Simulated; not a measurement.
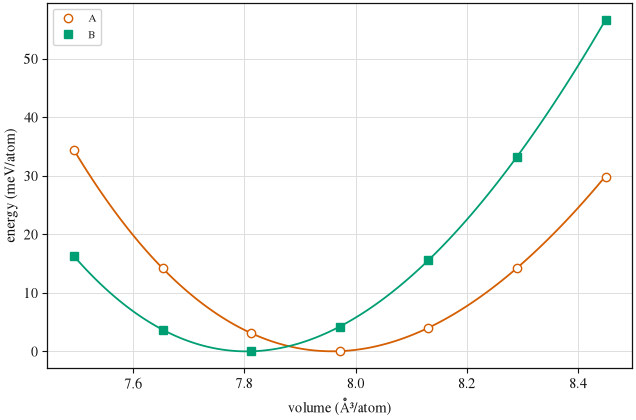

The figure compares two calculations of the energy against volume, each curve from its own zero. The first is for CrN, space group P-6m2 (No. 187).

The cell holds 2 atoms.

How it was computed, with an electronic-structure code: plane-wave DFT, collinear spins; energies at scaled volumes of the given cell, shape and fractions fixed, counted from the fit's minimum, third-order Birch-Murnaghan fit. Level: PBEsol, collinear spin.

k mesh 11×11×10; occupations Fermi–Dirac; smearing width 0.05 eV; potentials built-in PAW; wave cutoff 420 eV; density cutoff 1680 eV.

In the second, the level changes from PBEsol to r2SCAN. The second calculation uses wave cutoff 500.0 eV.

Q: Which of A and B is the second calculation, and what did the change do?

A: A. The equilibrium volume rises from 7.80 to 7.96 Å³/atom (+2.1 %) and the bulk modulus falls from 392 to 358 GPa (−8.7 %).

For PBEsol, limits of the calculation: the atomic fractions, and in a volume scan the shape, are frozen while scaling, which makes layered, chain and framework solids too stiff.

For r2SCAN, limits of the calculation: state may lie high; the atomic fractions, and in a volume scan the shape, are frozen while scaling, which makes layered, chain and framework solids too stiff.

V0 and the bulk modulus come from third-order Birch–Murnaghan fits.

Wall times with 2 atoms in the input: PBEsol single point (7 runs), 4.2 to 5.8 s each; r2SCAN single point (7 runs), 13 to 16 s each; PBEsol equation of state, 34 s; r2SCAN equation of state, 99 s. They ran on 2 threads of Arm Neoverse V1. The times give a sense of scale, and aren't a controlled comparison. The hosts were shared, so the times are rough. The program was a development build.
